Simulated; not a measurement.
**MnSi: density, localisation and related maps**

Input file:

```
crystal:
  lattice:
    - [4.5584644191, 0.0, 0.0]
    - [0.0, 4.5584644191, 0.0]
    - [0.0, 0.0, 4.5584644191]
  atoms:
    - { symbol: Mn, position: [0.1361490177, 0.1361490177, 0.1361490177], spin: 1.0 }
    - { symbol: Mn, position: [0.3638509823, 0.8638509823, 0.6361490177], spin: 1.0 }
    - { symbol: Mn, position: [0.6361490177, 0.3638509823, 0.8638509823], spin: 1.0 }
    - { symbol: Mn, position: [0.8638509823, 0.6361490177, 0.3638509823], spin: 1.0 }
    - { symbol: Si, position: [0.8449806845, 0.8449806845, 0.8449806845] }
    - { symbol: Si, position: [0.6550193155, 0.1550193155, 0.3449806845] }
    - { symbol: Si, position: [0.3449806845, 0.6550193155, 0.1550193155] }
    - { symbol: Si, position: [0.1550193155, 0.3449806845, 0.6550193155] }
basis:
  ecutwfc: 420
kpoints:
  mp_grid: { grid: [8, 8, 8] }
hamiltonian:
  xc: pbesol
scf:
  occupations: { method: gaussian, width: 0.1 }
output:
  forces: true
  stress: true
  eigenvalues: true
  populations: true
  write_density: true
  write_potential: true
  elf: true
  volumetric_format: npy
magnetization:
  spin_polarized: true
relax:
  adjacent_minimum: "off"
  f_tol: 0.01
  max_steps: 30
```

Run with:

```sh
dft run input.yaml --threads 2 --pin off --max-ram 5120MiB --backend cpu --events-out ev --progress --plain --runs-dir out
```

Below, planes, directions and counts refer to the conventional cell (a = 4.56 Å, b = 4.56 Å, c = 4.56 Å, α = 90.00°, β = 90.00°, γ = 90.00°).

Space group P2₁3; changed on purpose from its base cell (volume × 1.06, shape and atoms relaxed); computed pressure about −11 GPa in this cell; spin-polarised.

Computed with an electronic-structure code, DFT PBEsol, scalar-relativistic, plane waves, PAW.

Core electrons are frozen (PAW), and the valence fields are smoothed inside the atomic spheres.

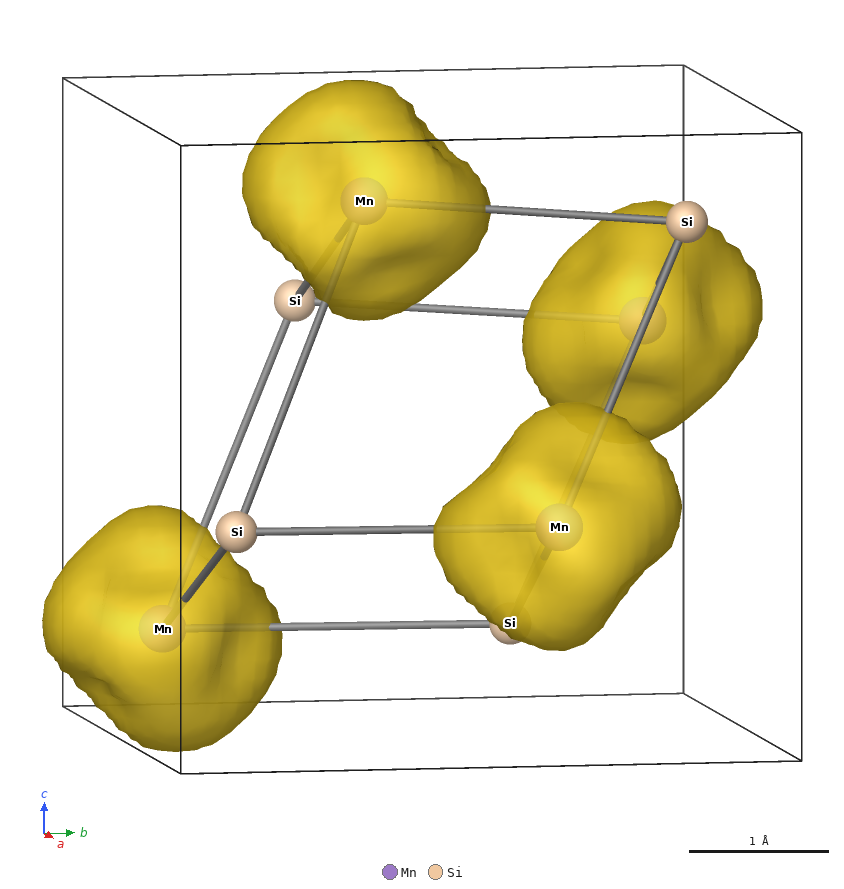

Figure 1. Isosurface of the magnetisation density (up minus down) at +0.1 e/Å³ (yellow), seen slightly off an axis. Sticks mark near contacts.

Describe the spin distribution.

The largest spin moments sit on Mn: +1.0 μB (×4) in one cell of 8 atoms: parallel main moments (a ferromagnetic arrangement) in this solution. The cell of the calculation (8 atoms) carries 3.9 μB of net spin moment.

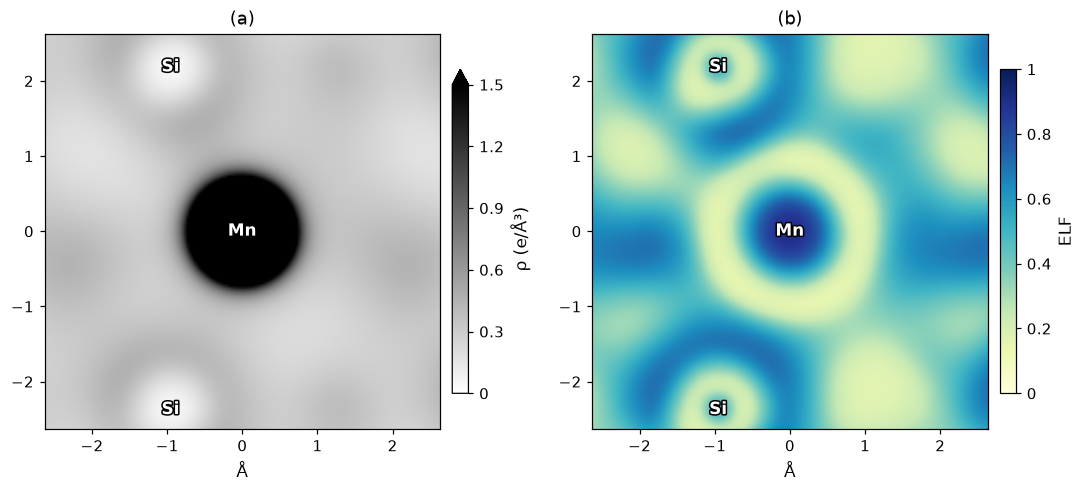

Figure 2. (a) valence pseudo-density; (b) ELF on the (100) plane of the conventional cell.

What do the fields say about this system?

- The plane passes through Mn and Si nuclei.
- Mn–Si (2.39 Å): ρ at the midpoint is about 0.43 e/Å³; the ELF peaks at about 0.70 in the valence shell of Si, 0.9 Å from its nucleus, and is about 0.45 at the midpoint.
- Mn–Si (2.56 Å): ρ is about 0.34 e/Å³ halfway; the ELF peaks at about 0.70 in the valence shell of Si, 0.9 Å from its nucleus, and is about 0.45 at the midpoint.
- Between the atoms the lowest density in this plane is 0.17 e/Å³.
- The features right at Mn lie inside the PAW spheres, where the map follows smoothed inner orbitals and isn't to be read closely.

Does the calculation give a band gap?

It is metallic or semimetallic at this level of theory: no gap opens.

Cost: a run of the PBEsol relaxation behind this (8 atoms in its input) took 36 s (wall time) on 2 threads of Intel Xeon 6975P-C (Granite Rapids), with a peak memory of 0.64 GiB. The host was shared, so the time is rough. The program was a development build.
